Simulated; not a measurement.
Ti₃Sn

The calculation's input:

```
crystal:
  lattice:
    - [5.653399691, 0.0, 0.0]
    - [-2.8266998455, 4.8959877501, 0.0]
    - [0.0, 0.0, 4.5632918258]
  atoms:
    - { symbol: Ti, position: [0.1644362967, 0.3288725934, 0.75] }
    - { symbol: Ti, position: [0.6711274066, 0.8355637033, 0.75] }
    - { symbol: Ti, position: [0.1644362967, 0.8355637033, 0.75] }
    - { symbol: Ti, position: [0.8355637033, 0.6711274066, 0.25] }
    - { symbol: Ti, position: [0.3288725934, 0.1644362967, 0.25] }
    - { symbol: Ti, position: [0.8355637033, 0.1644362967, 0.25] }
    - { symbol: Sn, position: [0.6666666667, 0.3333333333, 0.75] }
    - { symbol: Sn, position: [0.3333333333, 0.6666666667, 0.25] }
basis:
  ecutwfc: 420
kpoints:
  mp_grid: { grid: [6, 6, 8] }
hamiltonian:
  xc: pbesol
scf:
  occupations: { method: gaussian, width: 0.1 }
output:
  forces: true
  stress: true
  eigenvalues: true
  write_density: true
  write_potential: true
  elf: true
  volumetric_format: npy
relax:
  adjacent_minimum: "off"
  f_tol: 0.01
  max_steps: 30
  cell: { stress_tol: 0.1, fix: [volume] }
```

Command:

```sh
dft run input.yaml --threads 2 --pin off --max-ram 5120MiB --backend cpu --events-out ev --progress --plain --runs-dir out
```

Below, planes, directions and counts refer to the conventional cell (a = 5.65 Å, b = 5.65 Å, c = 4.56 Å, α = 90.00°, β = 90.00°, γ = 120.00°).

Space group P6₃/mmc; a structure from a database of computed crystals, not necessarily the ambient phase; changed on purpose from its base cell (volume × 0.91, shape and atoms relaxed); computed pressure about 14 GPa in this cell; computed without spin polarisation.

Theory: DFT PBEsol, scalar-relativistic, plane waves, PAW.

What will maps of the valence pseudo-density and electron localisation function show?

Ti–Ti (2.79 Å): ρ is about 0.23 e/Å³ halfway; the ELF is about 0.25 at the midpoint (no localised pair shows between them).
Ti–Sn (2.83 Å): the density is about 0.26 e/Å³ at the midpoint; the ELF is about 0.35 at the midpoint.
Ti–Ti (2.86 Å): ρ at the midpoint is about 0.22 e/Å³; the ELF is about 0.30 at the midpoint; no localised pair shows between them.

Does the calculation give a band gap?

It has no gap at the Fermi level in this calculation.

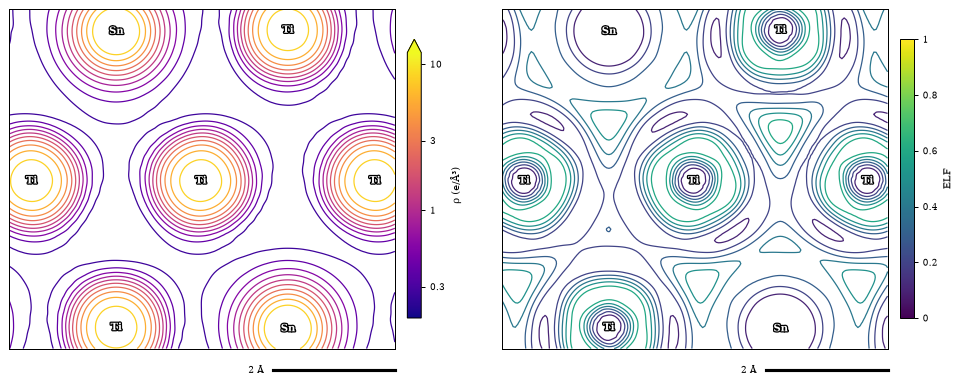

Computed valence pseudo-density and electron localisation function on the (001) plane of the conventional cell, in this order. 

Core electrons are frozen (PAW), and the valence fields are smoothed inside the atomic spheres.

Run time: the PBEsol fixed-volume relaxation behind this (8 atoms in its input) took 6.8 s of wall time on 2 threads of AMD EPYC 9R45 (Zen 5), with a peak memory of 0.64 GiB. The host was shared, and the program was a development build.
